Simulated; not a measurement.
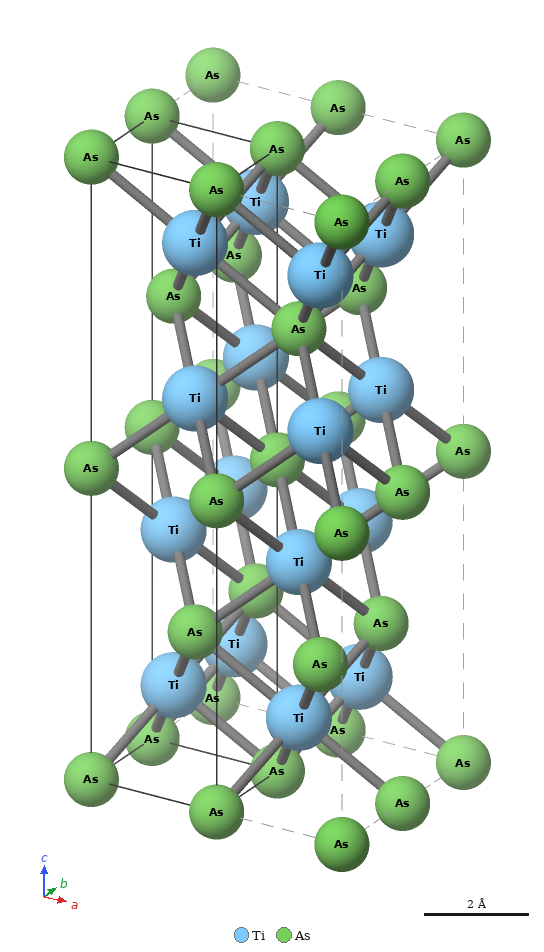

The crystal in a ball-and-stick representation, seen slightly off an axis. The picture spans 2×2×1 cells, one conventional unit cell being drawn with solid lines. Cell: a = 3.650 Å, b = 3.650 Å, c = 12.300 Å, α = 90.00°, β = 90.00°, γ = 120.00°.

What is this?

Chemical formula TiAs. Space group P6_3/mmc (No. 194), lattice primitive hexagonal. One cell contains 4 Ti, 4 As, 8 atoms in all. The coordination shell of Ti holds six As in an octahedral arrangement at about 2.6 Å. Each As atom has six Ti at about 2.6 Å around it. Some metal-metal contacts may not be counted. The bonds build a three-dimensional framework.

The model was built from a structure as deposited in the Crystallography Open Database. Earlier steps of the study may have refined or changed the cell and positions. A calculation with the program used it as input.

At this level of theory the cell isn't at rest (forces up to 0.9 eV/Å), so its distances can differ from those at equilibrium, the more so the softer the solid.

Cost: the PBE single point behind this (8 atoms in its input) needed 5.8 s (wall time) on one thread of Arm Neoverse V2, with a peak memory of 0.43 GiB. The command was `dft run input.yaml --threads 1 --pin off --max-ram 2560MiB --backend cpu --events-out ev --progress --plain --runs-dir out`. The host was shared, and the program was a development build.
